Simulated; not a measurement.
**Two runs on Tl2S**

System: Tl2S (P-3m1, 3 atoms in the cell).
Method of run 1: DFT, PBEsol, all-electron LAPW, scalar-relativistic, no spin polarisation.

The structure derives from an entry of the Crystallography Open Database. Text and figures count atoms from 1; the logs count them from 0 in places.

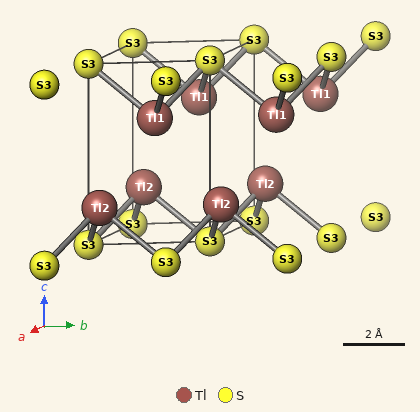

Figure 1. The structure (ball-and-stick view of the cell of the calculation, repeated 2 × 2 × 1, seen slightly off an axis; atoms are numbered from 1 in the order of the input).

**Input, run 1**
```yaml
crystal:
  lattice:
    - [4.05, 0.0, 0.0]
    - [-2.025, 3.5074028853, 0.0]
    - [0.0, 0.0, 6.0633333333]
  atoms:
    - { symbol: Tl, position: [0.3333333333, 0.6666666667, 0.7258] }
    - { symbol: Tl, position: [0.6666666667, 0.3333333333, 0.2742] }
    - { symbol: S, position: [0.0, 0.0, 0.0] }
kpoints:
  mp_grid: { grid: [8, 8, 5] }
  band_path:
    path:
      - [0.0, 0.0, 0.0]
      - [0.5, 0.0, 0.0]
      - [0.3333333333, 0.3333333333, 0.0]
      - [0.0, 0.0, 0.0]
      - [0.0, 0.0, 0.5]
      - [0.5, 0.0, 0.5]
      - [0.3333333333, 0.3333333333, 0.5]
      - [0.0, 0.0, 0.5]
      - [0.5, 0.0, 0.5]
    npoints: 5
scf:
  occupations: { method: fermi_dirac, width: 0.01 }
hamiltonian:
  xc: pbesol
  pseudopotentials: { kind: all_electron, lapw: { basis_error: 0.001 } }
output:
  forces: true
  stress: true
  eigenvalues: true
```

Command:
```bash
dft run input.yaml --threads 1 --pin off --max-ram 3072MiB --backend cpu --events-out ev --progress --plain --runs-dir out
```

Hardware: 1 thread of Intel Xeon (Granite Rapids), 192 GiB of memory available, shared host.

**Output, shortened to warnings, some set-up lines, iterations and results (run 1)**
```
Basis set: ecut = 191.22713789417708 eV, 523 PW (Γ), exchange–correlation at level 2
Symmetry: 12 space group operations
k-points: 40 of 320
Initial density: superposition of atomic densities (chi_scale 0.1, normalization cell, long waves kept (reshape's long-wave potential 0.25 eV rms))
[...]
SCF iter   1: F=—  HF=-1112102.536742 eV  |F-HF|=—  |Δ(HF+E_count)|=         —  Δρ=2.68e-2  dr2=1.74e0  ethr=2.07e-3  ⟨swp⟩=2.0  Hψ=12628  notcnv=0
SCF iter   2: F=—  HF=-1112101.973683 eV  |F-HF|=—  |Δ(HF+E_count)|=   5.63e-1  Δρ=7.98e-3  dr2=1.04e-1  ethr=1.23e-4  ⟨swp⟩=2.0  Hψ=11031  notcnv=0
SCF iter   3: F=—  HF=-1112101.958479 eV  |F-HF|=—  |Δ(HF+E_count)|=         —  Δρ=1.97e-3  dr2=6.51e-3  ethr=1.23e-4  ⟨swp⟩=2.2  Hψ=6403  notcnv=0
SCF iter   4: F=—  HF=-1112101.960160 eV  |F-HF|=—  |Δ(HF+E_count)|=   1.68e-3  Δρ=1.06e-3  dr2=2.10e-3  ethr=7.75e-6  ⟨swp⟩=2.4  Hψ=6459  notcnv=0
SCF iter   5: F=—  HF=-1112101.957166 eV  |F-HF|=—  |Δ(HF+E_count)|=   2.99e-3  Δρ=2.85e-4  dr2=5.62e-5  ethr=2.50e-6  ⟨swp⟩=2.0  Hψ=6307  notcnv=0
SCF iter   6: F=—  HF=-1112101.957230 eV  |F-HF|=—  |Δ(HF+E_count)|=   6.44e-5  Δρ=7.90e-5  dr2=3.81e-6  ethr=6.69e-8  ⟨swp⟩=3.0  Hψ=6243  notcnv=0
SCF iter   7: F=—  HF=-1112101.957237 eV  |F-HF|=—  |Δ(HF+E_count)|=   6.57e-6  Δρ=1.28e-5  dr2=1.99e-7  ethr=4.54e-9  ⟨swp⟩=3.0  Hψ=6314  notcnv=0
SCF iter   8: F=-1112101.957237 eV  HF=-1112101.957237 eV  |F-HF|=2.28e-8  |Δ(HF+E_count)|=   2.80e-7  Δρ=4.17e-6  dr2=1.95e-8  ethr=2.36e-10  ⟨swp⟩=3.0  Hψ=6263  notcnv=0
SCF 1 converged in 8 iterations: F = -1112101.957237 eV  dr2 = 1.95e-8
NSCF: frozen V_eff on 41 k-points
SCF converged after 8 iterations
Free energy (F): -1112101.957237 eV
Harris-Foulkes:  -1112101.957237 eV  (|F-HF|=2.28e-8)
Internal energy: -1112101.956630 eV  (E = F + TS)
E sigma→0 (E₀):  -1112101.956933 eV
Entropy (-TS):   -0.000607 eV (-0.202 meV/atom)
Fermi energy:    11.677594 eV
--- Per-component energies (eV) ---
  E_band       = -5070.395073
  E_kinetic    = 1275518.135940
  E_xc         = -21094.438968
  E_electrostatic = -2366525.653602  (all electrons and nuclei)
  E_smearing   = -0.000607  (= −TS)
  E_closure    = 0.000000  (closes the sum)
  E_atoms      = -1112091.488057  (free atoms, spherical and without spin; not in F)
  Σ components = -1112101.957237   (vs F -1112101.957237, Δ=0.00e0)
  Basis errors (estimates in eV, not in F): energy 3.7e-4 per atom: plane waves 3.3e-4 (1.8e-4 summed), levels above the bands 0.0e0, relativity 2.3e-8, radial functions 4.0e-5, core shells 4.1e-8; eigenvalues (radial functions only) 1.8e-5; not estimated: angular momenta, meshes, grids; target …
--- Forces (eV/Å), atoms counted from 1 ---
  atom   1  Tl    -0.00000000    -0.00000000    -0.03260326
  atom   2  Tl     0.00000000     0.00000000     0.03260326
  atom   3  S      0.00000000     0.00000000     0.00000000
  max |Σ_I F_I| component: 8.63e-32 eV/Å
--- Stress (GPa, compression-positive) ---
        0.982521      -0.000000       0.000000
       -0.000000       0.982521       0.000000
        0.000000       0.000000       0.258915
  P = ⅓ Tr σ = 0.7413 GPa (7.413 kbar)
```

The input of run 2 differs as follows (lines with − go, lines with + come):
```diff
-  occupations: { method: fermi_dirac, width: 0.01 }
+  occupations: { method: methfessel_paxton, width: 0.01 }
```

Predict how the results change.

The free energy of run 2 is 0.16 meV per atom higher, which measures how much it depends on this numerical setting. The SCF takes 10 iterations against 8.

**Output, shortened to warnings, some set-up lines, iterations and results (run 2)**
```
Basis set: ecut = 191.22713789417708 eV, 523 PW (Γ), exchange–correlation at level 2
Symmetry: 12 space group operations
k-points: 40 of 320
Initial density: superposition of atomic densities (chi_scale 0.1, normalization cell, long waves kept (reshape's long-wave potential 0.25 eV rms))
[...]
SCF iter   1: F=—  HF=-1112102.536646 eV  |F-HF|=—  |Δ(HF+E_count)|=         —  Δρ=2.68e-2  dr2=1.74e0  ethr=2.07e-3  ⟨swp⟩=2.0  Hψ=12628  notcnv=0
SCF iter   2: F=—  HF=-1112102.499644 eV  |F-HF|=—  |Δ(HF+E_count)|=   3.70e-2  S|Δr|=    0.00e0  Δρ=2.51e-2  dr2=1.47e0  ethr=2.07e-3  ⟨swp⟩=3.1  Hψ=6845  notcnv=0
SCF iter   3: F=—  HF=-1112101.958970 eV  |F-HF|=—  |Δ(HF+E_count)|=   5.41e-1  S|Δr|=    0.00e0  Δρ=2.88e-3  dr2=2.44e-2  ethr=2.90e-5  ⟨swp⟩=2.1  Hψ=10386  notcnv=0
SCF iter   4: F=—  HF=-1112101.958310 eV  |F-HF|=—  |Δ(HF+E_count)|=         —  Δρ=1.41e-3  dr2=4.93e-3  ethr=2.90e-5  ⟨swp⟩=3.0  Hψ=6523  notcnv=0
SCF iter   5: F=—  HF=-1112101.956813 eV  |F-HF|=—  |Δ(HF+E_count)|=   1.50e-3  S|Δr|=    0.00e0  Δρ=5.67e-4  dr2=5.73e-4  ethr=5.87e-6  ⟨swp⟩=2.0  Hψ=6439  notcnv=0
SCF iter   6: F=—  HF=-1112101.956741 eV  |F-HF|=—  |Δ(HF+E_count)|=   7.16e-5  S|Δr|=    0.00e0  Δρ=2.40e-4  dr2=9.36e-5  ethr=6.83e-7  ⟨swp⟩=2.0  Hψ=6095  notcnv=0
SCF iter   7: F=—  HF=-1112101.956742 eV  |F-HF|=—  |Δ(HF+E_count)|=   7.84e-7  S|Δr|=    0.00e0  Δρ=1.10e-4  dr2=2.30e-5  ethr=1.11e-7  ⟨swp⟩=2.0  Hψ=6081  notcnv=0
SCF iter   8: F=—  HF=-1112101.956744 eV  |F-HF|=—  |Δ(HF+E_count)|=   2.18e-6  S|Δr|=    0.00e0  Δρ=2.09e-5  dr2=3.98e-7  ethr=2.73e-8  ⟨swp⟩=2.0  Hψ=6083  notcnv=0
SCF iter   9: F=—  HF=-1112101.956745 eV  |F-HF|=—  |Δ(HF+E_count)|=   8.32e-7  S|Δr|=    0.00e0  Δρ=9.76e-6  dr2=1.26e-7  ethr=4.73e-10  ⟨swp⟩=3.0  Hψ=6231  notcnv=0
SCF iter  10: F=-1112101.956745 eV  HF=-1112101.956745 eV  |F-HF|=1.63e-8  |Δ(HF+E_count)|=   8.20e-8  S|Δr|=    0.00e0  Δρ=5.11e-6  dr2=3.32e-8  ethr=1.50e-10  ⟨swp⟩=3.0  …
SCF 1 converged in 10 iterations: F = -1112101.956745 eV  dr2 = 3.32e-8
NSCF: frozen V_eff on 41 k-points
SCF converged after 10 iterations
Stability not checked: this state was not tested for a lower state beside it, because cold or Methfessel-Paxton smearing, or corrected tetrahedra, fill the levels in a way that the test cannot read (fill_not_monotonic; see scf.lower_state_search)
Free energy (F): -1112101.956745 eV
Harris-Foulkes:  -1112101.956745 eV  (|F-HF|=1.63e-8)
Internal energy: -1112101.956640 eV  (E = F + TS)
E sigma→0 (E₀):  -1112101.956719 eV
Entropy (-TS):   -0.000105 eV (-0.035 meV/atom)
Fermi energy:    11.686987 eV
--- Per-component energies (eV) ---
  E_band       = -5070.370910
  E_kinetic    = 1275518.146877
  E_xc         = -21094.441203
  E_electrostatic = -2366525.662313  (all electrons and nuclei)
  E_smearing   = -0.000105  (= −TS)
  E_closure    = 0.000000  (closes the sum)
  E_atoms      = -1112091.488057  (free atoms, spherical and without spin; not in F)
  Σ components = -1112101.956745   (vs F -1112101.956745, Δ=0.00e0)
  Basis errors (estimates in eV, not in F): energy 3.8e-4 per atom: plane waves 3.3e-4 (1.8e-4 summed), levels above the bands 0.0e0, relativity 2.3e-8, radial functions 4.1e-5, core shells 4.1e-8; eigenvalues (radial functions only) 1.8e-5; not estimated: angular momenta, meshes, grids; target …
--- Forces (eV/Å), atoms counted from 1 ---
  atom   1  Tl    -0.00000000    -0.00000000    -0.03110873
  atom   2  Tl     0.00000000     0.00000000     0.03110873
  atom   3  S      0.00000000     0.00000000     0.00000000
  max |Σ_I F_I| component: 4.63e-18 eV/Å
--- Stress (GPa, compression-positive) ---
        0.991976      -0.000000       0.000000
       -0.000000       0.991976       0.000000
        0.000000       0.000000       0.260491
  P = ⅓ Tr σ = 0.7481 GPa (7.481 kbar)
```

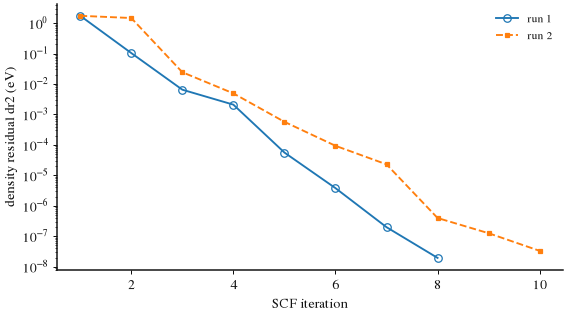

Figure 2. Convergence of the two runs: density residual dr2 against the SCF iteration. Run 1 takes 8 iterations in all, and run 2 takes 10.

**The two runs side by side**

| quantity | run 1 | run 2 |
| --- | --- | --- |
| outcome | converged | converged |
| free energy per atom (eV) | −370700.6524 | −370700.6522 |
| pressure (GPa) | 0.74 | 0.75 |
| largest force (eV/Å) | 0.033 | 0.031 |
| SCF iterations | 8 | 10 |
| irreducible k-points | 40 | 40 |
| plane waves at Γ | 523 | 523 |
| wall time (shared host) | 18 s | 19 s |

For both runs: Spin–orbit coupling is left out, which matters for Tl.
